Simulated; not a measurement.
SrCrO3

Input file:

```
crystal:
  lattice:
    - [3.893204, 0.0, 0.0]
    - [0.0, 3.893204, 0.0]
    - [0.0, 0.0, 3.893204]
  atoms:
    - { symbol: Sr, position: [0.5, 0.5, 0.5] }
    - { symbol: Cr, position: [0.0, 0.0, 0.0] }
    - { symbol: O, position: [0.5, 0.0, 0.0] }
    - { symbol: O, position: [0.0, 0.5, 0.0] }
    - { symbol: O, position: [0.0, 0.0, 0.5] }
basis:
  ecutwfc: 420
kpoints:
  mp_grid: { grid: [10, 10, 10] }
hamiltonian:
  xc: pbe
  hubbard: { sites: [{ species: Cr, l: d, u_eff: 4.0 }] }
scf:
  occupations: { method: gaussian, width: 0.05 }
output:
  forces: true
  stress: true
  eigenvalues: true
  write_density: true
  write_potential: true
  elf: true
  volumetric_format: npy
```

Launched as:

```sh
dft run input.yaml --threads 1 --pin off --max-ram 2560MiB --backend cpu --events-out ev --progress --plain --runs-dir out
```

Below, planes, directions and counts refer to the conventional cell (a = 3.89 Å, b = 3.89 Å, c = 3.89 Å, α = 90.00°, β = 90.00°, γ = 90.00°).

Space group Pm-3m; a structure from a database of computed crystals, not necessarily the ambient phase; computed pressure about −9 GPa in this cell; computed without spin polarisation; Hubbard U of 4 eV on Cr d only.

All numbers below come from DFT PBE+U, scalar-relativistic, plane waves, PAW.

Core electrons are frozen (PAW), and the valence fields are smoothed inside the atomic spheres.

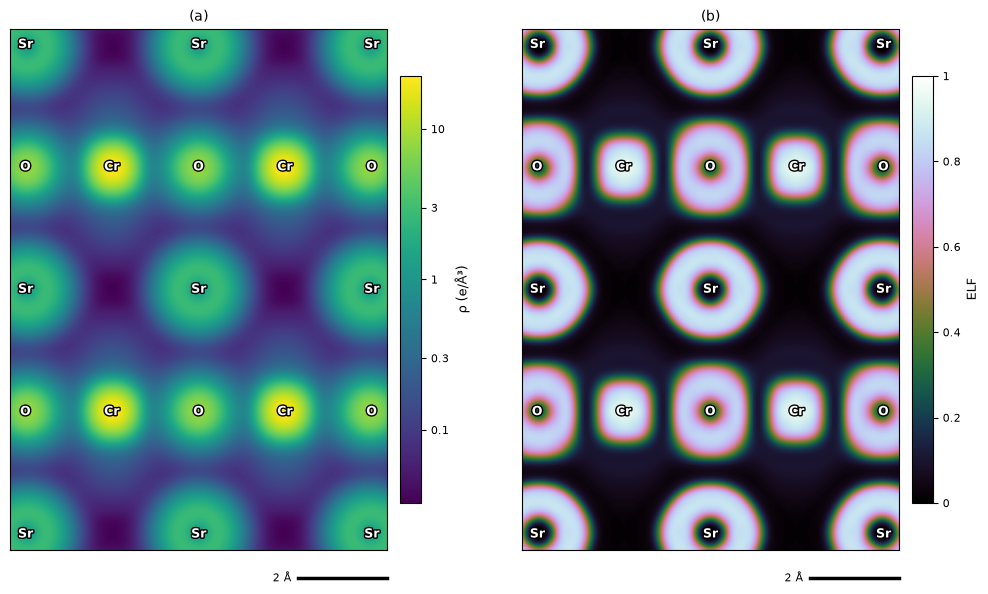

Figure 1. (a) valence electron density; (b) electron localisation function on the (11̄0) plane of the conventional cell.

Question: What does the map show?

Answer: Atoms in the plane: Sr, Cr and O.
Cr–O (1.95 Å): the density is about 0.66 e/Å³ at the midpoint; the ELF peaks at about 0.80 in the valence shell of O, 0.6 Å from its nucleus, and is about 0.20 at the midpoint (no localised pair shows between them).
Sr–O (2.75 Å): ρ is about 0.14 e/Å³ halfway; the ELF is about 0.05 at the midpoint (no shared electron pair shows on this line).
Between the atoms the lowest density in this plane is 0.03 e/Å³.
The features right at Sr and Cr lie inside the PAW spheres, where the map follows smoothed inner orbitals and isn't to be read closely.

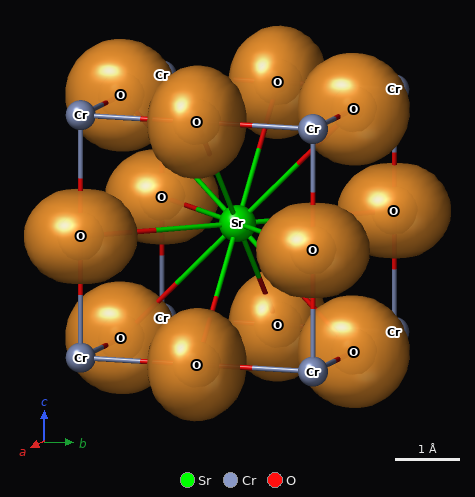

Figure 2. Isosurface of the ELF at 0.7 (orange), seen slightly off an axis. Core shells and regions of very low density are left out. Sticks mark near contacts.

Question: What do the ELF domains correspond to?

Answer: At this value the surface marks out three regions wrapped around O (the valence shell of each), counted in one cell of 5 atoms. Any copies at cell faces, edges or corners count once.

Question: Metal or insulator at this level of theory?

Answer: It is metallic or semimetallic at this level of theory: no gap opens; semilocal functionals without U, or without the true magnetic order, often close the gap of such compounds.

Cost: the PBE+U single point behind this (5 atoms in its input) took 11 s on one thread of Arm Neoverse V1, with a peak memory of 0.42 GiB. The host was shared, and the program was a development build.
